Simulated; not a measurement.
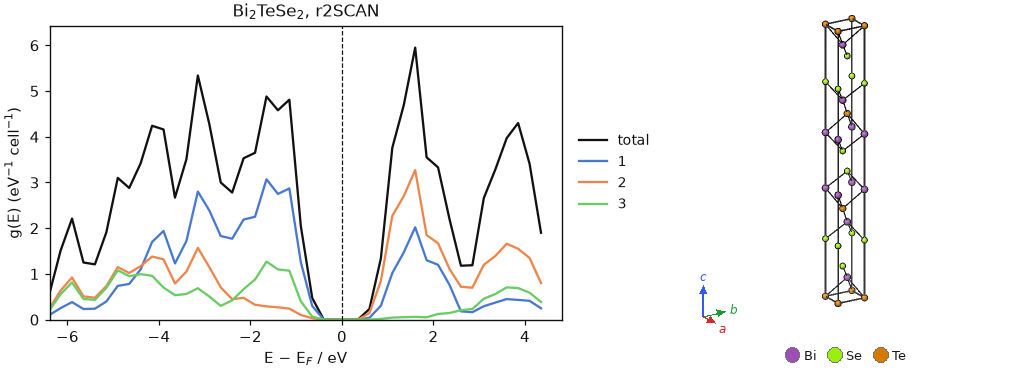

Density of states, beside the structure. Energies are counted from the Fermi level. The partial curves are projected on Löwdin-orthogonalised atomic shells.

System: Bi2TeSe2, space group R-3m (No. 166), 5 atoms in the cell.

Level of theory: DFT with r2SCAN, PAW plane waves, no spin polarisation, 7×7×7 k mesh.

Question: Assign each number in the legend. The candidates: Bi 6p, Se 4p, Te 5p.

Answer: 1 is Se 4p; 2 is Bi 6p; 3 is Te 5p.

Question: Metal or insulator, going by the density of states?

Answer: There is a gap; over the k points computed it is 0.74 eV.

The atoms aren't at rest in this cell (largest force 2.1 eV/Å), so the relaxed material can differ. The cell is at 6 GPa in this functional. Spin-orbit coupling is left out, which matters for Bi and Te.

Timing: the run behind this (5 atoms in its input) took 77 s of wall time on one thread (processor not recorded). The program was a development build.
